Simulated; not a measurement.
## A series of single points on Hf

System: Hf (P6₃/mmc, 2 atoms in the cell).
Method: Kohn-Sham DFT of a periodic cell, B3LYP5, built-in PAW, no spin polarisation.

The 5 runs differ only in the geometry, by an even scaling of the cell at fixed fractional positions. The structure derives from an entry of the Crystallography Open Database.

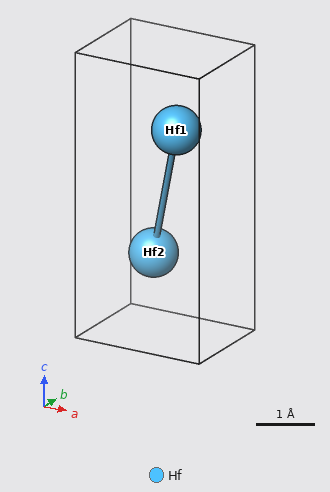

Figure 1. The structure of run 3 (ball-and-stick view of the cell of the calculation, seen slightly off an axis; atoms are numbered from 1 in the order of the input).

**Input of run 3**
```yaml
crystal:
  lattice:
    - [3.1752449911, 0.0, 0.0]
    - [-1.5876224956, 2.7498428256, 0.0]
    - [0.0, 0.0, 5.0238540107]
  atoms:
    - { symbol: Hf, position: [0.6666666667, 0.3333333333, 0.75] }
    - { symbol: Hf, position: [0.3333333333, 0.6666666667, 0.25] }
hamiltonian:
  xc: b3lyp5
  pseudopotentials: { kind: paw }
kpoints:
  mp_grid: { grid: [5, 5, 3] }
scf:
  occupations: { method: fermi_dirac, width: 0.05 }
output:
  forces: true
  stress: true
  eigenvalues: true
```

Command:
```bash
dft run input.yaml --threads 2 --pin off --max-ram 5632MiB --backend cpu --events-out ev --progress --plain --runs-dir out
```

Lattice vectors (Å) and fractional positions of run 3:
```
   3.175245    0.000000    0.000000
  -1.587622    2.749843    0.000000
   0.000000    0.000000    5.023854
Hf  0.666667  0.333333  0.750000
Hf  0.333333  0.666667  0.250000
```

Run 2 differs from it as follows:
```diff
-    - [3.1752449911, 0.0, 0.0]
-    - [-1.5876224956, 2.7498428256, 0.0]
-    - [0.0, 0.0, 5.0238540107]
+    - [3.1534960552, 0.0, 0.0]
+    - [-1.5767480276, 2.7310076946, 0.0]
+    - [0.0, 0.0, 4.9894429718]
```

**Results, with one run withheld**

| run | volume per atom (Å³) | free energy per atom, from the lowest run given (meV) | pressure (GPa) |
| --- | --- | --- | --- |
| 1 | 21.037 | 55.98 | 10.66 |
| 2 | 21.485 | ? | ? |
| 3 | 21.933 | 12.92 | 4.92 |
| 4 | 22.380 | 0.00 | 2.68 |
| 5 | 23.276 | 1.68 | −1.56 |

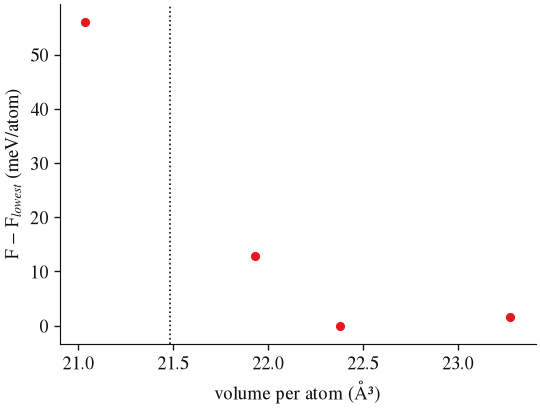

Figure 2. Free energy per atom of the runs given; the dotted line marks run 2.

What should run 2 give?

A quadratic polynomial in V^(−2/3) (the Birch–Murnaghan form), fitted to the 4 runs given, misses them by at most 1.38 meV per atom. With x = V^(−2/3) − 0.12686 Å⁻², it reads F = 6.1397 + 6203.6 x + 1.2092e+06 x² (meV per atom). At run 2 it gives 29.61 meV per atom, and the run itself gives 30.43. The slope of the fit gives a pressure −dF/dV of 7.93 GPa there, and the run prints 7.65 GPa. The two needn't agree exactly: the fit is approximate, and the printed stress carries an error of its own. The fit has its minimum at 22.820 Å³ per atom, where V d²F/dV² gives 117 GPa. Cell shape and fractional positions are held, so this is the stiffness under even scaling; the relaxed bulk modulus wasn't computed.

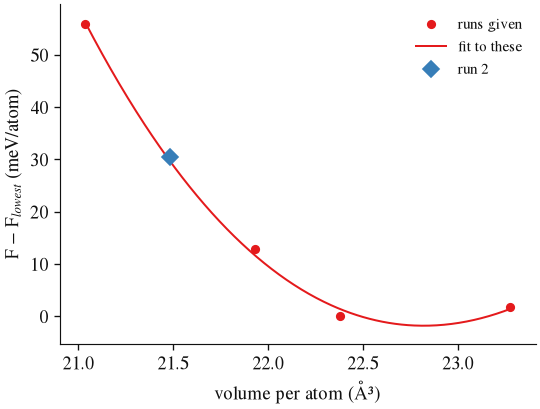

Figure 3. The fit and the withheld run.

**Output, shortened to warnings, some set-up lines, iterations and results (run 2)**
```
Warning: output.stress: scf.convergence.dr2_threshold = 1e-7 eV (the SCF's general default) is looser than the 2e-10 eV advised for a printed stress (1e-10 eV for each atom of the cell: 2). What an SCF threshold leaves in a stress goes as its square root, and in the free energy as the threshold itself, and one threshold admits the most on a small cell: of the crystals measured, under no hybrid …
Warning: output.stress: scf.exx.energy_threshold = 1e-6 eV is looser than the 2e-8 eV advised for a stress under a hybrid functional (1e-8 eV for each atom of the cell: 2). Every SCF of the exchange loop can meet its threshold on dr2 while the loop round them stops early: no threshold on dr2 bounds what that leaves in the stress. Set scf.exx.energy_threshold to 2e-8 eV or tighter. The threshold …
Basis set: ecut = 420 eV, 845 PW (Γ), exchange–correlation on 48×48×72 points (8 copies of the dense FFT grid, shifted against one another)
Symmetry: 24 space group operations
k-points: 10 of 75
Initial density: superposition of atomic densities (neutral atoms: chi_scale 0, normalization atom), corrected by the library's trained network
[...]
SCF iter   1: F=—  HF=-31453.853388 eV  |F-HF|=—  |Δ(HF+E_count)|=         —  Δρ=5.48e-3  dr2=9.03e-3  ethr=1.77e-3  ⟨swp⟩=5.8  Hψ=1141  notcnv=0
SCF iter   2: F=—  HF=-31453.854055 eV  |F-HF|=—  |Δ(HF+E_count)|=   6.67e-4  Δρ=2.73e-3  dr2=1.62e-3  ethr=1.74e-5  ⟨swp⟩=3.2  Hψ=755  notcnv=0
SCF iter   3: F=—  HF=-31453.854979 eV  |F-HF|=—  |Δ(HF+E_count)|=   9.25e-4  Δρ=5.56e-4  dr2=8.38e-5  ethr=1.72e-7  ⟨swp⟩=2.9  Hψ=1424  notcnv=0
SCF iter   4: F=—  HF=-31453.854837 eV  |F-HF|=—  |Δ(HF+E_count)|=   1.42e-4  Δρ=2.83e-4  dr2=1.37e-5  ethr=1.61e-7  ⟨swp⟩=4.0  Hψ=1007  notcnv=0
SCF iter   5: F=—  HF=-31453.854858 eV  |F-HF|=—  |Δ(HF+E_count)|=   2.08e-5  Δρ=3.33e-5  dr2=5.02e-7  ethr=2.63e-8  ⟨swp⟩=3.9  Hψ=689  notcnv=0
[... 29 lines ...]
SCF iter   8: F=-31450.666206 eV  HF=-31450.666206 eV  |F-HF|=1.03e-9  |Δ(HF+E_count)|=   7.30e-8  Δρ=2.79e-6  dr2=5.18e-9  ethr=1.06e-12  ⟨swp⟩=4.9  Hψ=989  notcnv=0
SCF 5 converged in 8 iterations: F = -31450.666206 eV  dr2 = 5.18e-9
SCF iter   1: F=—  HF=-31450.666206 eV  |F-HF|=—  |Δ(HF+E_count)|=         —  Δρ=3.72e-6  dr2=5.49e-9  ethr=5.79e-10  ⟨swp⟩=4.6  Hψ=699  notcnv=0
SCF iter   2: F=-31450.666206 eV  HF=-31450.666206 eV  |F-HF|=1.28e-9  |Δ(HF+E_count)|=  1.06e-10  Δρ=2.86e-6  dr2=3.49e-9  ethr=1.02e-11  ⟨swp⟩=3.2  Hψ=611  notcnv=0
SCF 6 converged in 2 iterations: F = -31450.666206 eV  dr2 = 3.49e-9
  Residual-converged pass: ⟨swp⟩=3.4  Hψ=661  notcnv=0  max |occ|·‖R‖ = 2.3e-6 eV (tolerance 2.4e-6 eV)  dr2=3.50e-9  dr2_onsite=4.28e-11  max |Δocc| = 8.6e-13
hybrid outer 5: dexx = +9.990e-10 eV, tail = 7.10e-9 eV, Δε = 3.69e-5 eV (about 5.83e-5 eV left of the loop's levels), ΔF = 1.30e-16 eV/Å (tail 7.47e-4)
hybrid SCF converged: 5 outer / 25 inner (+8 warm-up), last move |dexx| = 9.99e-10 eV, tail = 7.10e-9 eV
Stability not checked: this state was not tested for a lower state beside it, because the functional holds exact exchange (a hybrid, or Hartree-Fock), whose exchange loop this test does not read (fock_operator; see scf.lower_state_search)
Free energy (F): -31450.666206 eV
Frozen-core exchange: fock
Harris-Foulkes:  -31450.666206 eV  (|F-HF|=1.28e-9)
Internal energy: -31450.654605 eV  (E = F + TS)
E sigma→0 (E₀):  -31450.660405 eV
Entropy (-TS):   -0.011601 eV (-5.801 meV/atom)
Fermi energy:    21.164698 eV
--- Per-component energies (eV) ---
  E_band       = 9.802644
  E_kinetic    = 846.518905
  E_local      = -9917.137126  (includes V_loc(G=0)·N_el)
  E_nonlocal   = -2511.197756
  E_hartree    = 4684.797347
  E_xc         = -485.020839
  E_vxc        = -427.108073  (∫ρ·V_xc dr)
  E_exx        = -200.457428  (= α·E_x^exact, valence–valence)
  E_paw        = -13759.061911  (= ΣΔE_a)
  E_vpaw       = 3050.045780  (= ΣTr[D̂ρ^β])
  E_aug_tail   = -0.000003  (compensation charges beyond the density's cutoff)
  E_ewald      = -10111.377213
  E_core_change = 2.281420  (= ΣΔE_core)
  E_smearing   = -0.011601  (= −TS)
  E_closure    = -0.000001  (closes the sum)
  Σ components = -31450.666206   (vs F -31450.666206, Δ=0.00e0)
--- Forces (eV/Å), atoms counted from 1 ---
  atom   1  Hf    -0.00000000    -0.00000000     0.00000000
  atom   2  Hf    -0.00000000     0.00000000     0.00000000
  max |Σ_I F_I| component: 1.11e-16 eV/Å
--- Stress (GPa, compression-positive) ---
        9.509035       0.000000       0.000000
        0.000000       9.509035      -0.000000
        0.000000      -0.000000       3.946218
  P = ⅓ Tr σ = 7.6548 GPa (76.548 kbar)
```

Warnings of the run: the exchange loop's threshold is looser than advised for the stress; the SCF threshold is looser than advised for the printed stress. Points of doubt noted for this run: forces on files of another functional. Spin–orbit coupling is left out, which matters for Hf.

Cost: 5 timed runs behind this (B3LYP5 single point; inputs of 2 atoms) took 15 to 19 s of wall time each (median 15 s), on 2 threads of Arm Neoverse V2. The hosts were shared, and the program was a development build.
